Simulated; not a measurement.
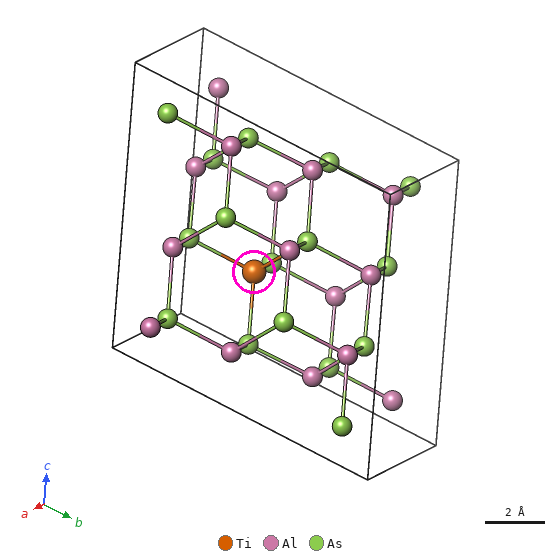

An orthographic ball-and-stick view of the structure, slightly off an axis. The frame is the supercell; atoms at its boundary are shown with their periodic copies. The host is AlAs, in a cell of 32 sites, and the cell is neutral. A ring marks the defect's site.

Describe the defect.

Titanium on an aluminium site (a substitutional impurity). It is bonded to four As in a tetrahedral arrangement at about 2.5 Å.

Computational set-up: DFT PBE, scalar-relativistic, plane waves, PAW, a basis cut at 420 eV, the zone sampled with 2×2×2 points, Gaussian smearing of 0.01 eV, collinear spins.

Is there a net moment in the defective cell?

Yes, 1.0 μB in the cell.

The atoms were relaxed in the host's cell with the program, DFT PBE, scalar-relativistic, plane waves, PAW.

A run of the PBE relaxation behind this (32 atoms in its input) took 76 s of wall time on 4 threads of Arm Neoverse V2, with a peak memory of 2.7 GiB. The machine was shared, and the program was a development build.
